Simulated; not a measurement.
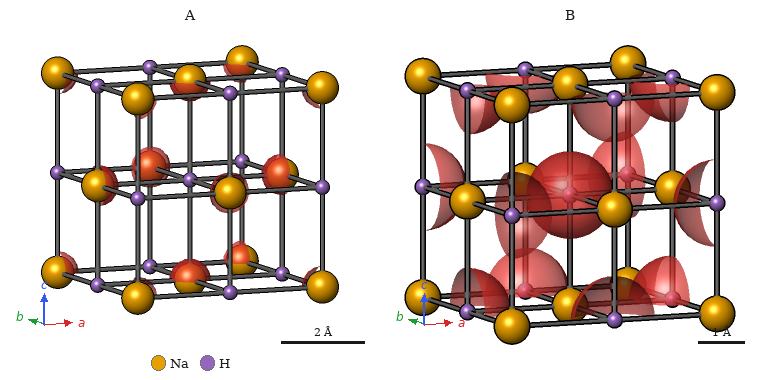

NaH: densities of the states in two energy windows, as isosurfaces (each at a level of its own) in the conventional cell.

Space group Fm-3m.

Level of theory: DFT PBE, scalar-relativistic, plane waves, PAW.

The plotted fields are those of the smooth pseudo-waves, so they aren't physical inside the PAW spheres.

**Match the panels to the energy ranges (zero at the valence-band maximum): −22.27 to −22.12 eV and −3.6 to 0.0 eV.**

Panel A: −22.27 to −22.12 eV, a separate group of bands (semicore or deep states), mainly Na 2p (over 95 %).
Panel B: −3.6 to 0.0 eV, the whole upper valence band, mainly H 1s (80 %) and Na 3s (20 %).
The characters are Löwdin shares on a minimal set of atomic orbitals.

Run time: 1.3 s on 1 thread of Intel(R) Xeon(R) 6975P-C (Granite Rapids) (shared host), peak memory 0.3 GiB.
